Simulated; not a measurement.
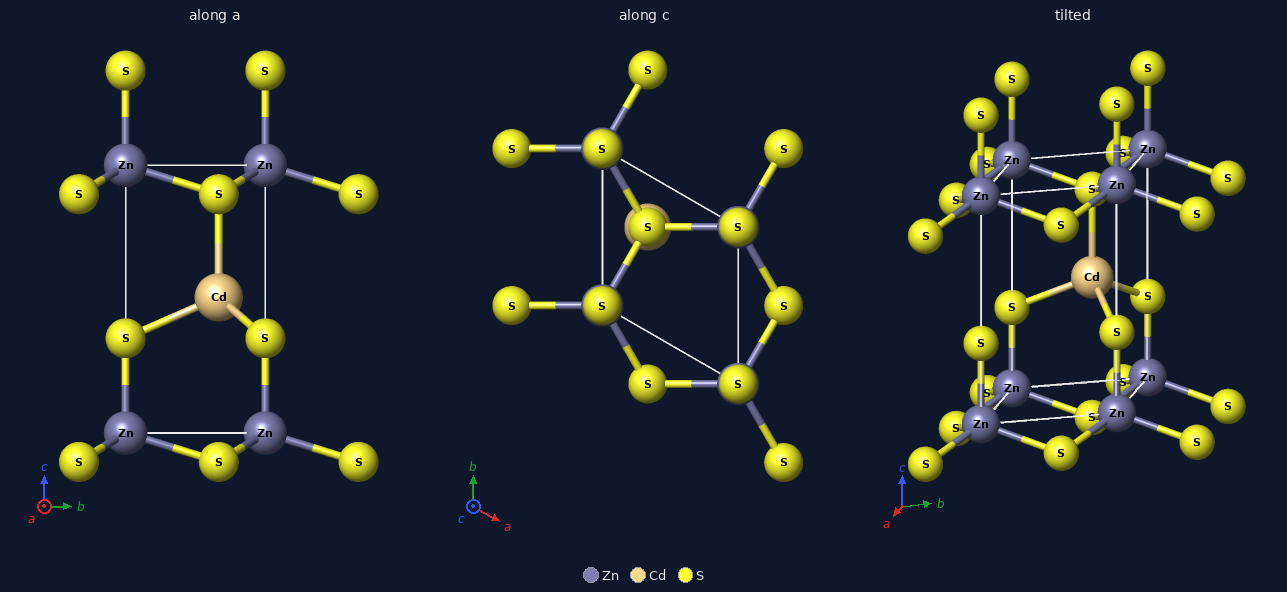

Structure drawing (ball-and-stick), viewed along the a axis, along the c axis and slightly off an axis. Atoms at the boundary of the conventional unit cell (the box) are drawn once for each face, edge or corner they touch. Some neighbours outside the box are added.

Unit-cell dimensions: a = 3.965 Å, b = 3.965 Å, c = 6.577 Å, α = 90.00°, β = 90.00°, γ = 120.00°.

The composition is ZnCdS2.

Q: Which of the 230 space groups is it?

A: P3m1 (No. 156), with Zn on 1a, Cd on 1b, S on 1b and S on 1a.

Q: To which atoms is each Zn bonded?

A: Four S in a tetrahedral arrangement at about 2.3 to 2.4 Å.

Q: Describe the environment of the Cd atoms.

A: Four S in a distorted tetrahedral arrangement at about 2.5 Å.

Q: In how many dimensions do the bonds extend?

A: The bonds build a three-dimensional framework.

It derives from a structure listed in the Materials Project. Earlier steps of the study may have refined or changed the cell and positions. It went into a calculation with the program.

The HSE06 single point behind this (4 atoms in its input) needed 92 s on 4 threads of Arm Neoverse V1, with a peak memory of 2.9 GiB. The command was `dft run input.yaml --threads 4 --pin off --max-ram 4608MiB --backend cpu --events-out ev --progress --plain --runs-dir out`. The host was shared with other jobs. The program was a development build.
